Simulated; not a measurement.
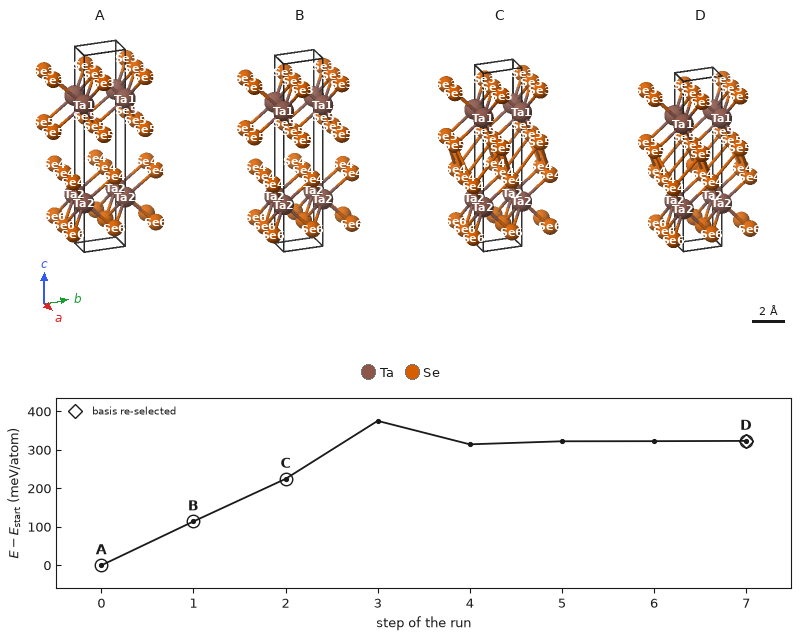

Frames of a relaxation of solid TaSe2 (set up in P6_3/mmc), marked on the history of the run. The picture is a ball-and-stick view of the cell of the calculation, seen slightly off an axis.

The run lets cell and atoms move.

These are results of Kohn-Sham DFT of a periodic cell, PBEsol, built-in PAW, not measurements.

Input
```yaml
crystal:
  lattice:
    - [3.43, 0.0, 0.0]
    - [-1.715, 2.970467135, 0.0]
    - [0.0, 0.0, 12.71]
  atoms:
    - { symbol: Ta, position: [0.0, 0.0, 0.75] }
    - { symbol: Ta, position: [0.0, 0.0, 0.25] }
    - { symbol: Se, position: [0.6666666667, 0.3333333333, 0.882] }
    - { symbol: Se, position: [0.3333333333, 0.6666666667, 0.382] }
    - { symbol: Se, position: [0.6666666667, 0.3333333333, 0.618] }
    - { symbol: Se, position: [0.3333333333, 0.6666666667, 0.118] }
hamiltonian:
  xc: pbesol
  pseudopotentials: { kind: paw }
kpoints:
  mp_grid: { grid: [7, 7, 2] }
scf:
  occupations: { method: fermi_dirac, width: 0.05 }
output:
  forces: true
  stress: true
  eigenvalues: true
relax:
  f_tol: 0.01
  max_steps: 40
  cell: { stress_tol: 0.05, p_target: 30.0 }
```

Command:
```bash
dft run input.yaml --threads 2 --pin off --max-ram 5632MiB --backend cpu --events-out ev --progress --plain --runs-dir out
```

### Describe the path.

Over 6 accepted moves (7 points after the start) the energy rises by 324 meV per atom. With the target pressure of 30 GPa, the enthalpy E + pV changes by −707 meV per atom. Largest force component: 0.17 eV/Å at the start, 0.00034 eV/Å at the end. Pressure: −1.32 GPa at the start and 29.98 GPa at the end. At 1 point the geometry stayed and the basis and grid were re-selected for the new cell (energy shift of 0.7 meV per atom at most each time). The largest moves relative to the cell, 0.23 Å, are those of Se3, Se4, Se5 and Se6. Se5 goes along −c. Ta stays in place. The drawn cell changes as follows: a = b 3.430 → 3.182 Å (−7.2 %), c 12.710 → 10.998 Å (−13.5 %); the volume changes by −25.5 %. Near-neighbour distances that change, for instance: Se3–Se6 3.594 → 2.820 Å, Ta1–Ta1 3.430 → 3.182 Å, Ta1–Se3 2.595 → 2.490 Å. New bonds form, among them: Se3–Se6 (3.59 → 2.82 Å), Se4–Se5 (3.59 → 2.82 Å). Among the angles between lasting bonds that change: Se3–Ta1–Se5 80.5° → 84.9°, Ta1–Se3–Ta1 82.7° → 79.4°, Se3–Ta1–Se3 82.7° → 79.4°. The space group stays P6_3/mmc (No. 194). Cost: 8.9 s on 2 threads of AMD EPYC 9R45 96-Core Processor (Zen 5), on a shared host, peak memory 0.55 GiB. From step 0 to 1: Se atoms move most (0.03 Å), volume −13.6 %, energy +114 meV per atom. From step 1 to 2: Se atoms move most (0.12 Å), volume −9.5 %, energy +111 meV per atom. From step 2 to 7: Se atoms move most (0.08 Å), volume −4.7 %, energy +98.7 meV per atom.

```
step  E − E(0), meV/atom  largest force component, eV/Å  pressure, GPa  volume, Å³/atom                      note
   0                0.00                         0.1665          -1.32           21.583                          
   1              114.13                         1.6443          17.45           18.637                          
   2              224.82                         0.9638          25.51           16.869                          
   3              375.62                         0.1236          33.21           15.813                          
   4              314.63                         0.0557          29.61           16.122                          
   5              322.54                         0.0047          29.96           16.079                          
   6              322.85                         0.0003          30.00           16.077                          
   7              323.54                         0.0003          29.98           16.077  same geometry, new basis
```

Limits of the set-up: layers or molecules are held without a dispersion correction, so their spacing is unreliable.
